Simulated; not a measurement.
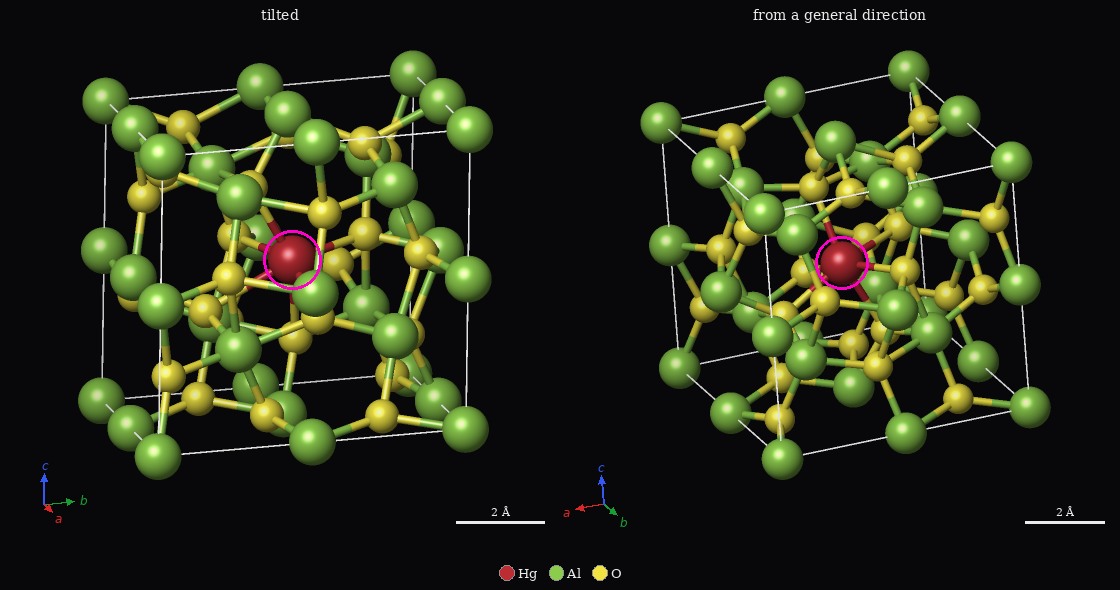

View slightly off an axis and from a general direction, drawn as a ball-and-stick model. The supercell is outlined; an atom on or near a face, edge or corner is repeated at each equivalent position. The host is Al2O3, in a cell of 40 sites, and the cell is neutral. A ring marks the defect's site.

Name the defect and give its surroundings.

Answer. Mercury on an aluminium site (a substitutional impurity). It is bonded to six O at about 2.1 to 2.3 Å.

Level of theory: DFT PBE, scalar-relativistic, plane waves, PAW. Settings were plane-wave cutoff 420 eV, a 2×2×2 mesh of k-points, Gaussian smearing of 0.02 eV, collinear spins.

Is there a net spin in the supercell?

Answer. Yes, 1.0 μB in the cell.

The atoms were relaxed in the host's cell with DFT PBE, scalar-relativistic, plane waves, PAW.

Cost: the PBE relaxation behind this (40 atoms in its input) took 37 s on 8 threads of Arm Neoverse V1, with a peak memory of 1.3 GiB. The machine was shared, so the time is rough. The program was a development build.
